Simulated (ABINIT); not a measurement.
## Hubbard response calculation, with input and output: SrVO₃ (part 4 of 4)

The same run, continued: SrVO₃ (Pm-3m, 5 atoms in the cell); Kohn-Sham DFT of a periodic cell, LDA, DFT+U, JTH PAW LDA v2.0, spin-polarised (ABINIT 10.8.3); cutoff 625.86 eV, 4×4×4 k-mesh, fermi-dirac of 0.05 eV, collinear spins. The structure derives from an entry of the Crystallography Open Database.

Geometry of the input (Å; fractional positions):
```
3.8409  0.0000  0.0000
0.0000  3.8409  0.0000
0.0000  0.0000  3.8409
V  0.0000  0.0000  0.0000
Sr 0.5000  0.5000  0.5000
O  0.0000  0.0000  0.5000
O  0.0000  0.5000  0.0000
O  0.5000  0.0000  0.0000
```

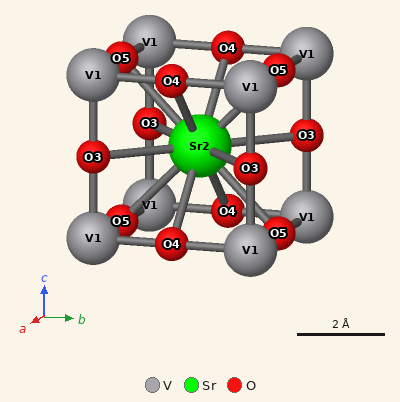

*The structure (ball-and-stick view of the cell of the calculation, seen slightly off an axis; atoms are numbered from 1 in the order of the input).*

### What the program printed, continued
```
 Mean square residual over all n,k,spin=   50.510E-09; max=  88.332E-06
 reduced coordinates (array xred) for    5 atoms
       0.000000000000      0.000000000000      0.000000000000
       0.500000000000      0.500000000000      0.500000000000
       0.000000000000      0.000000000000      0.500000000000
       0.000000000000      0.500000000000      0.000000000000
       0.500000000000      0.000000000000      0.000000000000
 rms dE/dt=  1.7070E-08; max dE/dt=  1.8915E-08; dE/dt below (all hartree)
    1       0.000000018915      0.000000006837      0.000000016899
    2       0.000000015832     -0.000000051395      0.000000002865
    3      -0.000000002936      0.000000006584     -0.000000005619
    4       0.000000013111     -0.000000002556      0.000000008737
    5      -0.000000017171     -0.000000011398      0.000000004139

 cartesian coordinates (angstrom) at end:
    1      0.00000000000000     0.00000000000000     0.00000000000000
    2      1.92044999870373     1.92044999870373     1.92044999870373
    3      0.00000000000000     0.00000000000000     1.92044999870373
    4      0.00000000000000     1.92044999870373     0.00000000000000
    5      1.92044999870373     0.00000000000000     0.00000000000000

 cartesian forces (hartree/bohr) at end:
    1     -0.00000000184136    -0.00000000237286    -0.00000000158373
    2     -0.00000000141651     0.00000000565008     0.00000000034990
    3      0.00000000116916    -0.00000000233794     0.00000000151865
    4     -0.00000000104170    -0.00000000107877    -0.00000000045919
    5      0.00000000313041     0.00000000013949     0.00000000017436
 frms,max,avg= 2.1139203E-09 5.6500754E-09  -7.647E-10  1.431E-09 -7.446E-10 h/b

 cartesian forces (eV/Angstrom) at end:
    1     -0.00000009468672    -0.00000012201726    -0.00000008143890
    2     -0.00000007284011     0.00000029053856     0.00000001799282
    3      0.00000006012088    -0.00000012022175     0.00000007809230
    4     -0.00000005356638    -0.00000005547238    -0.00000002361242
    5      0.00000016097233     0.00000000717283     0.00000000896620
 frms,max,avg= 1.0870215E-07 2.9053856E-07  -3.932E-08  7.358E-08 -3.829E-08 e/A
 length scales=  1.000000000000  1.000000000000  1.000000000000 bohr
              =  0.529177210544  0.529177210544  0.529177210544 angstroms
 Fermi (or HOMO) energy (hartree) =   0.29618   Average Vxc (hartree)=  -0.43932
 Magnetization (Bohr magneton)=  6.23140332E-01
 Total spin up =  2.08115702E+01   Total spin down =  2.01884298E+01
 Eigenvalues (hartree) for nkpt=  36  k points, SPIN UP:
 kpt#   1, nband= 26, wtk=  0.01563, kpt=  0.0000  0.0000  0.0000 (reduced coord)
  -2.11474   -1.16499   -1.16499   -1.16499   -0.96487   -0.42132   -0.37530   -0.37530
  -0.30519   -0.30519   -0.30519    0.10311    0.10311    0.10311    0.17501    0.17501
   0.17501    0.20661    0.20661    0.20661    0.24931    0.24931    0.24931    0.33610
   0.33610    0.42065
      occupation numbers for kpt#   1
   1.00000    1.00000    1.00000    1.00000    1.00000    1.00000    1.00000    1.00000
   1.00000    1.00000    1.00000    1.00000    1.00000    1.00000    1.00000    1.00000
   1.00000    1.00000    1.00000    1.00000    1.00000    1.00000    1.00000    0.00000
   0.00000    0.00000
 prteigrs : prtvol=0 or 1, do not print more k-points.

 Eigenvalues (hartree) for nkpt=  36  k points, SPIN DOWN:
 kpt#   1, nband= 26, wtk=  0.01563, kpt=  0.0000  0.0000  0.0000 (reduced coord)
  -2.09429   -1.14525   -1.14525   -1.14525   -0.96487   -0.41975   -0.37380   -0.37380
  -0.30513   -0.30513   -0.30513    0.10518    0.10518    0.10518    0.17640    0.17640
   0.17640    0.20781    0.20781    0.20781    0.26780    0.26780    0.26780    0.34948
   0.34948    0.42080
      occupation numbers for kpt#   1
   1.00000    1.00000    1.00000    1.00000    1.00000    1.00000    1.00000    1.00000
   1.00000    1.00000    1.00000    1.00000    1.00000    1.00000    1.00000    1.00000
   1.00000    1.00000    1.00000    1.00000    1.00000    1.00000    1.00000    0.00000
   0.00000    0.00000
 prteigrs : prtvol=0 or 1, do not print more k-points.

--- !EnergyTerms
iteration_state     : {dtset: 3, }
comment             : Components of total free energy in Hartree
kinetic             :  4.18883056362840E+01
hartree             :  3.45026785772430E+01
xc                  : -1.93984629176209E+01
Ewald energy        : -1.14255738979003E+02
psp_core            :  6.30661509644477E+00
local_psp           : -1.10402014111634E+02
PAW spherical_terms :  9.28617341084187E+00
internal            : -1.52072443287445E+02
'-kT*entropy'       : -6.31150079294945E-04
total_energy        : -1.52073074437524E+02
total_energy_eV     : -4.13811916613328E+03
...

--- !EnergyTermsDC
iteration_state     : {dtset: 3, }
comment             : '"Double-counting" decomposition of free energy'
band_energy         : -1.46634915960925E+01
Ewald energy        : -1.14255738979003E+02
psp_core            :  6.30661509644477E+00
xc_dc               : -3.07836019127341E+01
PAW spherical_terms :  1.33314022354845E+00
internal            : -1.52063077167837E+02
'-kT*entropy'       : -6.31150079294945E-04
total_energy_dc     : -1.52063708317916E+02
total_energy_dc_eV  : -4.13786430103500E+03
...

--- !EnergyTermsWithPAWCore
iteration_state     : {dtset: 3, }
comment             : 'Components of total free energy, including PAW core contributions'
Total energy        : -4.34803536839767E+03
Total energy DC     : -4.34802600227806E+03
Total energy (eV)   : -1.18316069820655E+05
Total energy DC (eV): -1.18315814955557E+05
...

 Cartesian components of stress tensor (hartree/bohr^3)
  sigma(1 1)=  3.11027893E-04  sigma(3 2)=  2.36937518E-11
  sigma(2 2)=  3.11027852E-04  sigma(3 1)= -2.46546200E-11
  sigma(3 3)=  3.11027894E-04  sigma(2 1)= -4.78454224E-11

-Cartesian components of stress tensor (GPa)         [Pressure= -9.1508E+00 GPa]
- sigma(1 1)=  9.15075654E+00  sigma(3 2)=  6.97094244E-07
- sigma(2 2)=  9.15075533E+00  sigma(3 1)= -7.25363963E-07
- sigma(3 3)=  9.15075657E+00  sigma(2 1)= -1.40766093E-06

== END DATASET(S) ==============================================================
================================================================================

 -outvars: echo values of variables after computation  --------
            acell      1.0000000000E+00  1.0000000000E+00  1.0000000000E+00 Bohr
           etotal1    -1.5208251726E+02
           etotal2    -1.5206839744E+02
           etotal3    -1.5206370832E+02
            fcart1     1.3875479140E-09 -2.5572941850E-09  6.6831351184E-10
                      -7.1043076106E-09  5.9132067576E-09 -1.2060464850E-09
                       3.2695149891E-09 -2.5944804288E-09 -9.7782789799E-11
                       6.7639011005E-10 -9.2490358591E-10  1.2076773848E-09
                       1.7708545975E-09  1.6347144207E-10 -5.7216162190E-10
            fcart2     1.2404361031E-09 -1.4505899993E-09  5.5647927350E-11
                      -1.0466985150E-09  3.8841951038E-09 -1.2918959660E-09
                       9.2696353288E-10 -1.2490525394E-09 -4.9049992510E-10
                      -9.3764906343E-10 -5.4785283108E-10  1.8845316532E-09
                      -1.8305205750E-10 -6.3669973400E-10 -1.5778368944E-10
            fcart3    -1.8413635583E-09 -2.3728579535E-09 -1.5837344798E-09
                      -1.4165145488E-09  5.6500754182E-09  3.4990461773E-10
                       1.1691649078E-09 -2.3379407336E-09  1.5186535261E-09
                      -1.0417001757E-09 -1.0787660992E-09 -4.5918851044E-10
                       3.1304133750E-09  1.3948936803E-10  1.7436484647E-10
            rprim      7.2582490721E+00  0.0000000000E+00  0.0000000000E+00
                       0.0000000000E+00  7.2582490721E+00  0.0000000000E+00
                       0.0000000000E+00  0.0000000000E+00  7.2582490721E+00
           strten1     3.2370907232E-04  3.2370909607E-04  3.2370908605E-04
                       6.4827750438E-12 -2.0434848481E-12  9.4980771658E-13
           strten2     3.1419703798E-04  3.1419713285E-04  3.1419710048E-04
                      -3.1059645679E-12  1.9239196687E-11  5.1617244035E-11
           strten3     3.1102789302E-04  3.1102785187E-04  3.1102789400E-04
                       2.3693751761E-11 -2.4654619968E-11 -4.7845422438E-11
           xangst      0.0000000000E+00  0.0000000000E+00  0.0000000000E+00
                       1.9204499987E+00  1.9204499987E+00  1.9204499987E+00
                       0.0000000000E+00  0.0000000000E+00  1.9204499987E+00
                       0.0000000000E+00  1.9204499987E+00  0.0000000000E+00
                       1.9204499987E+00  0.0000000000E+00  0.0000000000E+00
             xred      0.0000000000E+00  0.0000000000E+00  0.0000000000E+00
                       5.0000000000E-01  5.0000000000E-01  5.0000000000E-01
                       0.0000000000E+00  0.0000000000E+00  5.0000000000E-01
                       0.0000000000E+00  5.0000000000E-01  0.0000000000E+00
                       5.0000000000E-01  0.0000000000E+00  0.0000000000E+00
 Calculation completed.
```

Run time: a run of the ABINIT calculation behind this (5 atoms in its input) took 8.5 min (wall time) on one thread of Arm Neoverse V1. The host was shared with other jobs, which can slow a run.
